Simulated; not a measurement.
The calculation's input:

```
crystal:
  lattice:
    - [-5.0122276274, 2.8938109699, 3.2948837584]
    - [0.0, -5.7876219398, 3.2948837584]
    - [5.0122276274, 2.8938109699, 3.2948837584]
  atoms:
    - { symbol: B, position: [0.2496975441, 0.7496975441, 0.9996975441] }
    - { symbol: B, position: [0.4996975441, 0.4996975441, 0.9996975441] }
    - { symbol: B, position: [0.7496975441, 0.2496975441, 0.9996975441] }
    - { symbol: B, position: [0.9996975441, 0.7496975441, 0.2496975441] }
    - { symbol: B, position: [0.9996975441, 0.9996975441, 0.9996975441] }
    - { symbol: B, position: [0.2496975441, 0.4996975441, 0.2496975441] }
    - { symbol: B, position: [0.4996975441, 0.2496975441, 0.2496975441] }
    - { symbol: B, position: [0.7496975441, 0.7496975441, 0.4996975441] }
    - { symbol: B, position: [0.7496975441, 0.9996975441, 0.2496975441] }
    - { symbol: B, position: [0.9996975441, 0.4996975441, 0.4996975441] }
    - { symbol: B, position: [0.2496975441, 0.2496975441, 0.4996975441] }
    - { symbol: B, position: [0.4996975441, 0.7496975441, 0.7496975441] }
    - { symbol: B, position: [0.4996975441, 0.9996975441, 0.4996975441] }
    - { symbol: B, position: [0.7496975441, 0.4996975441, 0.7496975441] }
    - { symbol: B, position: [0.9996975441, 0.2496975441, 0.7496975441] }
    - { symbol: B, position: [0.2496975441, 0.9996975441, 0.7496975441] }
    - { symbol: "N", position: [0.5827354559, 0.0827354559, 0.3327354559] }
    - { symbol: "N", position: [0.8327354559, 0.8327354559, 0.3327354559] }
    - { symbol: "N", position: [0.0827354559, 0.5827354559, 0.3327354559] }
    - { symbol: "N", position: [0.3327354559, 0.0827354559, 0.5827354559] }
    - { symbol: "N", position: [0.3327354559, 0.3327354559, 0.3327354559] }
    - { symbol: "N", position: [0.5827354559, 0.8327354559, 0.5827354559] }
    - { symbol: "N", position: [0.8327354559, 0.5827354559, 0.5827354559] }
    - { symbol: "N", position: [0.0827354559, 0.0827354559, 0.8327354559] }
    - { symbol: "N", position: [0.0827354559, 0.3327354559, 0.5827354559] }
    - { symbol: "N", position: [0.3327354559, 0.8327354559, 0.8327354559] }
    - { symbol: "N", position: [0.5827354559, 0.5827354559, 0.8327354559] }
    - { symbol: "N", position: [0.8327354559, 0.0827354559, 0.0827354559] }
    - { symbol: "N", position: [0.8327354559, 0.3327354559, 0.8327354559] }
    - { symbol: "N", position: [0.0827354559, 0.8327354559, 0.0827354559] }
    - { symbol: "N", position: [0.3327354559, 0.5827354559, 0.0827354559] }
    - { symbol: "N", position: [0.5827354559, 0.3327354559, 0.0827354559] }
    - { symbol: Cu, position: [0.527053796, 0.5422058434, 0.5081032719], spin: 1.0 }
basis:
  ecutwfc: 420
  xc_grid: 2
kpoints:
  mp_grid: { grid: [2, 2, 2], shift: [0.5, 0.5, 0.5] }
hamiltonian:
  xc: pbe
  dispersion: d3bj
scf:
  occupations: { method: gaussian, width: 0.02 }
output:
  forces: true
  stress: false
  eigenvalues: true
  populations: true
  write_density: true
  write_potential: true
  elf: true
  volumetric_format: npy
magnetization:
  spin_polarized: true
relax:
  adjacent_minimum: "off"
  f_tol: 0.02
  max_steps: 60
```

Launched as:

```sh
dft run input.yaml --threads 4 --pin off --max-ram 10240MiB --backend cpu --events-out ev --progress --plain --runs-dir out
```

The fields are those of the run's last geometry, not of the input's.

Spin-polarised.

Theory: DFT PBE+D3(BJ), scalar-relativistic, plane waves, PAW.

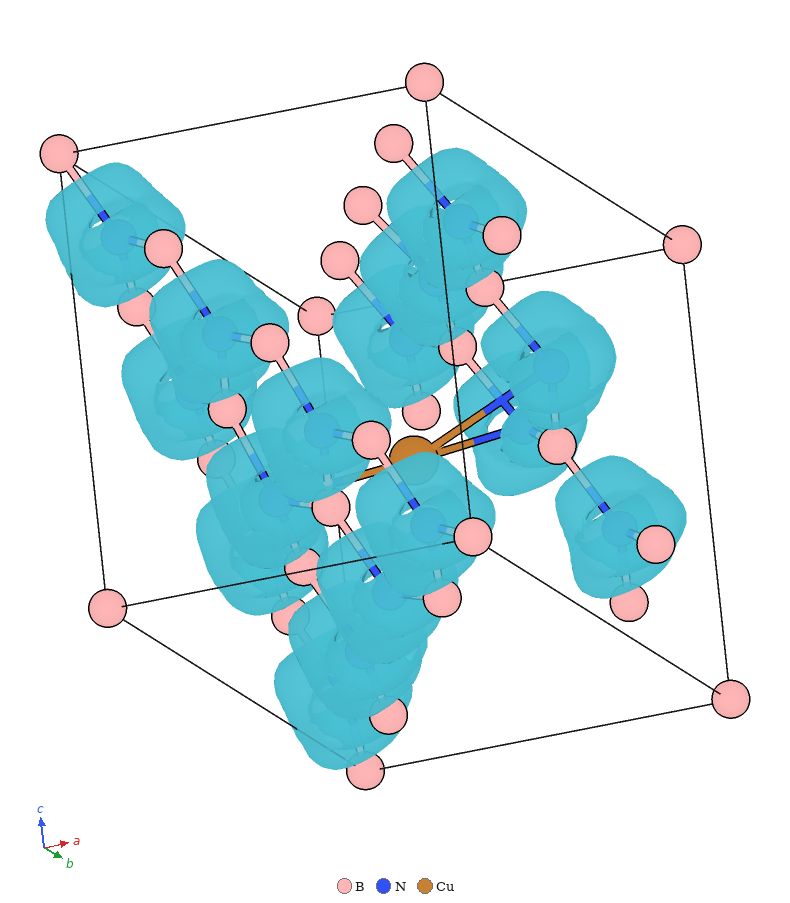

CuB₁₆N₁₆ (cell with a defect). Isosurface of the ELF at 0.75 (cyan), seen at an oblique angle. Only the valence region is drawn (cores and ρ < 0.01 e/Å³ removed). Sticks mark near contacts.

Core electrons are frozen (PAW), and the valence fields are smoothed inside the atomic spheres.

> What do the ELF domains correspond to?

The ELF exceeds this value in 16 regions on N in which the atom's valence shell and bonds are merged, counted in one cell of 33 atoms. Regions shared between cells count once. Along the contacts the grid gives the following. B–N (1.44 Å): the ELF peaks at about 0.90 between the atoms: a polar covalent bond. Cu–N (2.03 Å): the ELF peaks at about 0.75 in the valence shell of N, 0.6 Å from its nucleus, and is about 0.20 at the midpoint.

> Does the calculation give a band gap?

It is gapped, with a Kohn–Sham gap of 0.34 eV at the computed k-points, an upper bound to the gap of this method.

Cost: a run of the PBE+D3(BJ) relaxation behind this (33 atoms in its input) took 3.3 min on 4 threads of Arm Neoverse V1, with a peak memory of 0.96 GiB. The host was shared, and the program was a development build.
